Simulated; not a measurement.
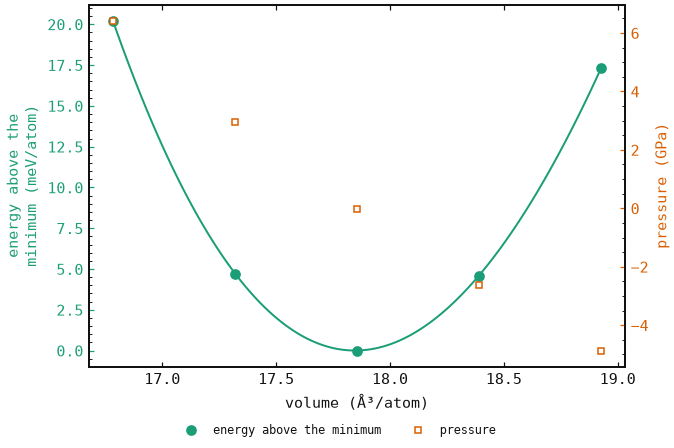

The plot gives the computed energy above the minimum and pressure against volume for Sc₂Co, space group I4/mcm (No. 140).

Cell as given: a = 5.196 Å, b = 5.196 Å, c = 5.196 Å, α = 106.57°, β = 106.57°, γ = 115.45°; 6 atoms.

Computed with an electronic-structure code: third-order Birch-Murnaghan fit to density functional energies at scaled volumes of the given relaxed cell, shape and atoms relaxed at each volume (as far as symmetry leaves them free); energies count from the fitted minimum; plane waves with PAW datasets, Γ-centred k mesh. Level: PBEsol, no spin polarisation.

wave cutoff 420 eV; k mesh 8×8×8; occupations Gaussian; smearing width 0.1 eV.

Give the values behind the plot as a table.

| volume (Å³/atom) | energy above the minimum (meV/atom) | pressure (GPa) |
| --- | --- | --- |
| 16.784 | 20.2 | 6.41 |
| 17.319 | 4.7 | 2.97 |
| 17.855 | 0.0 | −0.02 |
| 18.390 | 4.6 | −2.62 |
| 18.926 | 17.3 | −4.87 |

Keep in mind: no spin polarisation, a magnetic state may lie lower.

Wall time of the runs with 6 atoms in the input, where recorded: PBEsol fixed-volume relaxation (4 runs), 76 to 82 s each; PBEsol cell relaxation, 2.1 min. They ran on one thread of Arm Neoverse V1. The times give a sense of scale, and aren't a controlled comparison. The hosts were shared, and the program was a development build.
